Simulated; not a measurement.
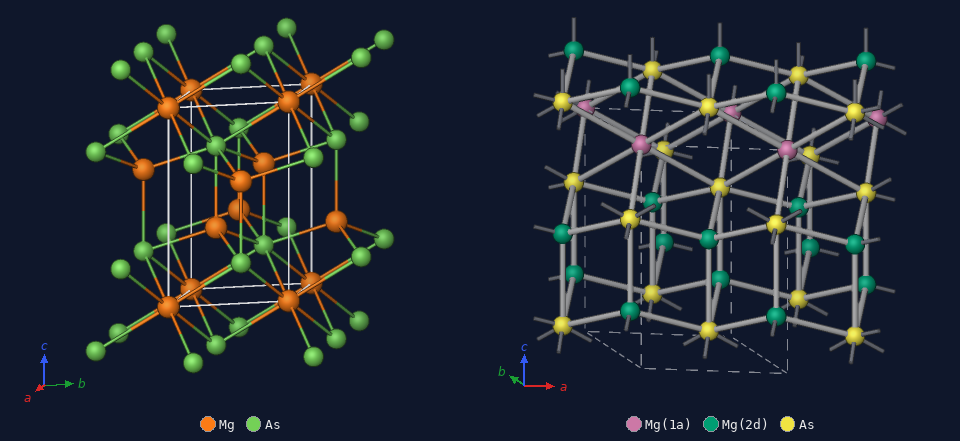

Left: the structure. Right: its underlying net. Nodes are coloured by topological kind. Edges to nodes outside the piece are drawn as stubs.

The compound is Mg3As2 (space group P-3m1, No. 164), taken as coordinates from a relaxation with DFT PBE, scalar-relativistic, plane waves, PAW.

Bonds are taken as As–Mg below 3.3 Å. Simplification: prune 0- and 1-connected atoms, fold 2-connected ones into links.

The result is a trinodal (4,6,7)-connected, three-periodic net: Mg(2d) is a 4-connected node; Mg(1a) is a 6-connected node; As is a 7-connected node, in the ratio 2:1:2. It is a single net, without interpenetration.

```tsv
node	links	point symbol	coordination sequence
Mg(2d)	4	4⁶	4 18 31 83 79 162 160 326
Mg(1a)	6	4¹²·6³	6 24 30 74 84 186 156 290
As	7	4¹²·6⁹	7 15 46 53 121 117 238 206
```

A run of the PBE cell relaxation behind this (5 atoms in its input) took 48 s (wall time) on one thread of Arm Neoverse V1. The host was shared, and the program was a development build.
